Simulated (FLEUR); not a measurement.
**Energy of CoO along an even scaling of the cell**

System: CoO (Fm-3m, 2 atoms in the cell).
Method: Kohn-Sham DFT of a periodic cell, PBE, all-electron, spin-polarised (FLEUR MaX-R8.1 (later development tree)).

The 5 runs differ only in the geometry, by an even scaling of the cell at fixed fractional positions. The structure derives from an entry of the Crystallography Open Database.

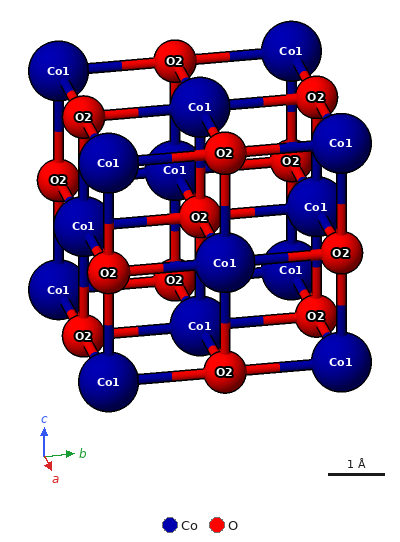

Figure 1. The structure of run 3 (ball-and-stick view of the cell 4 times as large as that of the calculation, set on its symmetry axes, seen at an oblique angle; atoms are numbered from 1 in the order of the input). An atom can appear more than once, as a periodic image.

## Input of run 3
```
<?xml version="1.0" encoding="UTF-8" standalone="no"?>
<fleurInput fleurInputVersion="0.39">
   <comment>
      CoO                                                                                                 
   </comment>
   <calculationSetup>
      <cutoffs Kmax="4.78" Gmax="14.8" GmaxXC="14.8" numbands="0"/>
      <scfLoop itmax="60" minDistance="0.00001" maxIterBroyd="15" imix="Anderson" alpha="0.05" precondParam="0.0" spinf="2.0" sdNocoIR="T"/>
      <coreElectrons ctail="T" frcor="F" kcrel="0" coretail_lmax="0"/>
      <xcFunctional name="pbe" relativisticCorrections="F"/>
      <magnetism jspins="2"/>
      <soc l_soc="F" theta="0.0" phi="0.0" spav="F"/>
      <expertModes spex="0" secvar="F"/>
      <geometryOptimization l_f="F" forcealpha="1.0" forcemix="BFGS" epsdisp="0.00001" epsforce="0.00001"/>
      <ldaU l_linMix="F" mixParam="0.05" spinf="1.0"/>
   </calculationSetup>
   <cell>
      <bzIntegration valenceElectrons="23.0" mode="hist" fermiSmearingEnergy="0.00183747">
         <kPointListSelection listName="default-1"/>
         <!-- k-points included here -->
         <xi:include xmlns:xi="http://www.w3.org/2001/XInclude" href="kpts.xml"> </xi:include>
      </bzIntegration>
      <!-- symmetry operations included here -->
      <xi:include xmlns:xi="http://www.w3.org/2001/XInclude" href="sym.xml"> </xi:include>
      <bulkLattice scale="1.0000000000">
         <bravaisMatrix>
            <row-1>    0.0000000000000000     4.0279512345848998     4.0279512345848998</row-1>
            <row-2>    4.0279512345848998     0.0000000000000000     4.0279512345848998</row-2>
            <row-3>    4.0279512345848998     4.0279512345848998     0.0000000000000000</row-3>
         </bravaisMatrix>
      </bulkLattice>
   </cell>
   <atomSpecies>
      <species name="Cobalt (Co2.000" element="Co" atomicNumber="27">
         <mtSphere radius="2.05" gridPoints="697" logIncrement="0.017"/>
         <atomicCutoffs lmax="8" lnonsphr="8"/>
         <electronConfig flipSpins="F">
            <coreConfig>(1s1/2) (2s1/2) (2p1/2) (2p3/2)</coreConfig>
            <valenceConfig>(3s1/2) (3p1/2) (3p3/2) (4s1/2) (3d3/2) (3d5/2)</valenceConfig>
            <stateOccupation state="(3d3/2)" spinUp="1.5" spinDown="1.3"/>
            <stateOccupation state="(3d5/2)" spinUp="3.0" spinDown="1.2"/>
         </electronConfig>
         <energyParameters s="4" p="4" d="3" f="4"/>
         <lo type="SCLO" l="0" n="3" eDeriv="0"/>
         <lo type="SCLO" l="1" n="3" eDeriv="0"/>
         <lo type="SCLO" l="1" n="3" eDeriv="1"/>
         <lo type="SCLO" l="2" n="3" eDeriv="2"/>
         <lo type="SCLO" l="3" n="4" eDeriv="2"/>
      </species>
      <species name="Oxygen (O)" element="O" atomicNumber="8">
         <mtSphere radius="1.57" gridPoints="537" logIncrement="0.02"/>
         <atomicCutoffs lmax="8" lnonsphr="8"/>
         <electronConfig flipSpins="F">
            <coreConfig>(1s1/2)</coreConfig>
            <valenceConfig>(2s1/2) (2p1/2) (2p3/2)</valenceConfig>
            <stateOccupation state="(2p1/2)" spinUp="0.666667" spinDown="0.666667"/>
            <stateOccupation state="(2p3/2)" spinUp="1.333333" spinDown="1.333333"/>
         </electronConfig>
         <energyParameters s="2" p="2" d="3" f="4"/>
         <lo type="SCLO" l="0" n="2" eDeriv="2"/>
         <lo type="SCLO" l="1" n="2" eDeriv="2"/>
         <lo type="SCLO" l="2" n="3" eDeriv="2"/>
      </species>
   </atomSpecies>
   <atomGroups>
      <atomGroup species="Cobalt (Co2.000">
         <relPos label="                   1">.0000000000 .0000000000 .0000000000</relPos>
         <force calculate="T" relaxXYZ="TTT"/>
      </atomGroup>
      <atomGroup species="Oxygen (O)">
         <relPos label="                   2">1.000/2.000 1.000/2.000 1.000/2.000</relPos>
         <force calculate="T" relaxXYZ="TTT"/>
      </atomGroup>
   </atomGroups>
   <output dos="F" band="F" slice="F">
      <checks vchk="F" cdinf="F"/>
      <bandDOS minEnergy="-.5*Htr" maxEnergy="0.5*Htr" sigma="0.015" storeEVData="T"/>
      <vacuumDOS vacdos="F" integ="F" star="F" nstars="0" locx1="0.0" locy1="0.0" locx2="0.0" locy2="0.0" nstm="0" tworkf="0.0"/>
      <unfoldingBand unfoldBand="F" supercellX="1" supercellY="1" supercellZ="1"/>
      <plotting iplot="0" polar="F">
         <plot TwoD="T" vec1="  1.0  0.0  0.0" vec2="  0.0  1.0  0.0" vec3="  0.0  0.0  1.0" zero="  0.0  0.0  0.0" file="plot"/>
      </plotting>
      <chargeDensitySlicing numkpt="0" minEigenval="0.0" maxEigenval="0.0" nnne="0" pallst="F"/>
      <specialOutput eonly="F"/>
      <moessbauerParams electricFieldGradient="T" isomerShift="T" coreHyperfine="T" valenceHyperfine="T"/>
      <magneticCircularDichroism mcd="F" energyLo="-10.0" energyUp="0.0"/>
   </output>
  <!-- We include the file relax.xml here to enable relaxations (see documentation) -->
  <xi:include xmlns:xi="http://www.w3.org/2001/XInclude" href="relax.xml"> <xi:fallback/> </xi:include>
</fleurInput>
```

Command:
```bash
inpgen -f crystal.txt -profile fastHighL; fleur_MPI
```

Lattice vectors (Å) and fractional positions of run 3:
```
   0.000000    2.131500    2.131500
   2.131500    0.000000    2.131500
   2.131500    2.131500    0.000000
Co  0.000000  0.000000  0.000000
O   0.500000  0.500000  0.500000
```

Run 4 has the same physical settings and fractional positions; its lattice vectors (Å) are:
```
   0.000000    2.159549    2.159549
   2.159549    0.000000    2.159549
   2.159549    2.159549    0.000000
```

## Results, with one run withheld

```tsv
run	volume per atom (Å³)	free energy per atom, from the lowest run given (meV)
1	9.103	12.30
2	9.297	3.61
3	9.684	0.00
4	10.071	?
5	10.265	23.51
```

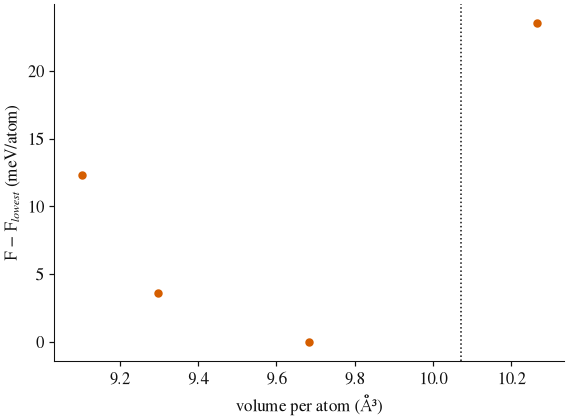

Figure 2. Free energy per atom of the runs given; the dotted line marks run 4.

Fit the runs given and predict run 4.

A quadratic polynomial in V^(−2/3) (the Birch–Murnaghan form), fitted to the 4 runs given, misses them by at most 0.06 meV per atom. With x = V^(−2/3) − 0.22184 Å⁻², it reads F = −0.71465 − 28.193 x + 2.3364e+05 x² (meV per atom). At run 4 it gives 12.32 meV per atom, and the run itself gives 12.18. The fit has its minimum at 9.567 Å³ per atom, where V d²F/dV² gives 171 GPa: the bulk modulus at this level, since symmetry fixes the shape and the positions.

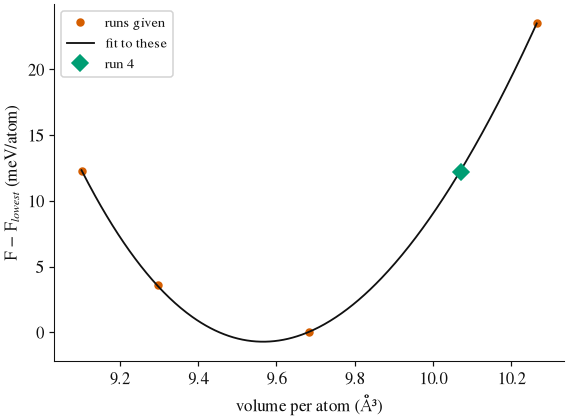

Figure 3. The fit and the withheld run.

## Output (run 4)
```
Welcome to FLEUR        (www.flapw.de)
      MaX-Release 8.1          (www.max-centre.eu)

 ========== k-point set info ==========
 Selected k-point list: default-1
 k-point list type: mesh
 11 x 11 x 11
 Number of k points: 56

 ------------Calculation Setup---------------------------
 Number of MPI-tasks      :            1
 Number of PE/node        :            1
 Number of OMP-threads    :            1
 Most efficient MPI parallelization for:
           1           2           4           7           8          14          28          56
 Additional eigenvalue parallelization possible
 Number of basis functions:          333
 Approximate size of matrices (H+S) per k-point:         0.002 GB
 --------------------------------------------------------

 Iteration:     1   Distance:      30.22090037 me/bohr^3

 Iteration:     2   Distance:      27.09239156 me/bohr^3

 Iteration:     3   Distance:      18.81003423 me/bohr^3

 Iteration:     4   Distance:      15.71117904 me/bohr^3

 Iteration:     5   Distance:      12.79043702 me/bohr^3

 Iteration:     6   Distance:      12.35027614 me/bohr^3

 Iteration:     7   Distance:       6.51677650 me/bohr^3

 Iteration:     8   Distance:       7.79192776 me/bohr^3

 Iteration:     9   Distance:       2.06851929 me/bohr^3

 Iteration:    10   Distance:       4.18940381 me/bohr^3

 Iteration:    11   Distance:       0.57055312 me/bohr^3

 Iteration:    12   Distance:       0.50403357 me/bohr^3

 Iteration:    13   Distance:       0.39782145 me/bohr^3

 Iteration:    14   Distance:       0.32274142 me/bohr^3

 Iteration:    15   Distance:       0.10122198 me/bohr^3

 Iteration:    16   Distance:       0.09250897 me/bohr^3

 Iteration:    17   Distance:       0.05086950 me/bohr^3

 Iteration:    18   Distance:       0.00643564 me/bohr^3

 Iteration:    19   Distance:       0.01187857 me/bohr^3

 Iteration:    20   Distance:       0.00820931 me/bohr^3

 Iteration:    21   Distance:       0.00180197 me/bohr^3

 Iteration:    22   Distance:       0.00039261 me/bohr^3

 Iteration:    23   Distance:       0.00031373 me/bohr^3

 Iteration:    24   Distance:       0.00002708 me/bohr^3

 Iteration:    25   Distance:       0.00000471 me/bohr^3

 ********************************************************************
 Run finished successfully
 Stop message:
   all done
 ********************************************************************
```

Timing: 5 timed runs behind this (PBE equation of state; inputs of 2 atoms) needed 67 to 73 s of wall time each (median 71 s), on one thread of Arm Neoverse V2. The hosts were shared with other jobs.
